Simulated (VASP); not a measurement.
Input of the run:

INCAR:
```
PREC     = Accurate       # precision mode
ENCUT    = 520            # plane-wave cutoff, eV
EDIFF    = 1E-6           # SCF threshold, eV
ISMEAR   = -1             # smearing method
SIGMA    = 0.05           # smearing width, eV
LREAL    = False          # projectors in reciprocal space
LASPH    = True           # aspherical terms in the spheres
NELM     = 100            # most SCF steps
ALGO     = Normal         # electronic algorithm
ISIF     = 2              # what is computed and relaxed
LWAVE    = False          # write WAVECAR
LCHARG   = False          # write CHGCAR
LMAXMIX  = 4              # l up to which the mixer works
METAGGA  = SCAN           # meta-GGA
LMIXTAU  = True
```

KPOINTS:
```
Automatic mesh
0
Gamma
  9 9 9
```

POSCAR:
```
AlRu
1.0
    2.9916000000      0.0000000000      0.0000000000
    0.0000000000      2.9916000000      0.0000000000
    0.0000000000      0.0000000000      2.9916000000
Ru Al
1 1
Direct
    0.5000000000      0.5000000000      0.5000000000
    0.0000000000      0.0000000000      0.0000000000
```

KPOINTS_OPT:
```
path GXMGRX,MR
15
line-mode
reciprocal
 0.0000000000  0.0000000000  0.0000000000  G
 0.0000000000  0.5000000000  0.0000000000  X

 0.0000000000  0.5000000000  0.0000000000  X
 0.5000000000  0.5000000000  0.0000000000  M

 0.5000000000  0.5000000000  0.0000000000  M
 0.0000000000  0.0000000000  0.0000000000  G

 0.0000000000  0.0000000000  0.0000000000  G
 0.5000000000  0.5000000000  0.5000000000  R

 0.5000000000  0.5000000000  0.5000000000  R
 0.0000000000  0.5000000000  0.0000000000  X

 0.5000000000  0.5000000000  0.0000000000  M
 0.5000000000  0.5000000000  0.5000000000  R
```

System: CsCl-type RuAl, space group Pm-3m (No. 221), 2 atoms in the cell.

VASP 6.6.1; SCAN, VASP PAW PBE potentials, release 64 (Ru_pv, Al), no spin polarisation, no spin-orbit coupling, 9×9×9 k mesh, 520 eV cutoff, Fermi-Dirac smearing of 0.05 eV.

What does the calculation give for the electronic structure? The path is Γ–X–M–Γ–R–X|M–R.

A metal: 3 bands cross the Fermi level along this path. Bands cross the Fermi level on every line of the path. At Γ the nearest levels lie 3.59 eV below and 0.25 eV above the Fermi level.

The PAW data sets were made with another functional. The cell is at −6 GPa in this functional.

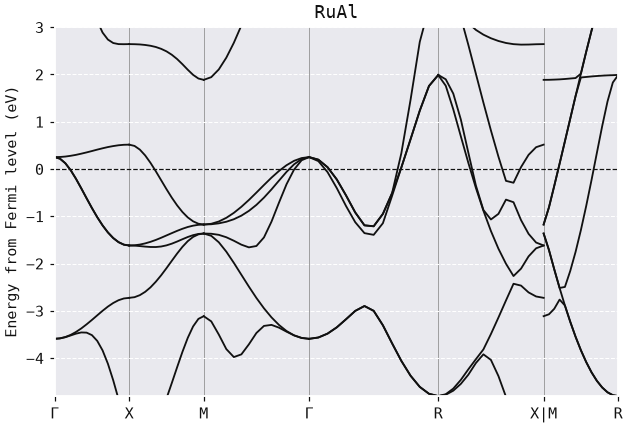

Band structure. Energies are counted from the Fermi level.

Timing: the SCAN band structure behind this (2 atoms in its input) took 83 s of wall time on one MPI rank of Intel Xeon Platinum 8375C (Ice Lake). Command: `mpirun -np 1 vasp_std > vasp.out`. The host was shared with other jobs, which can slow a run.
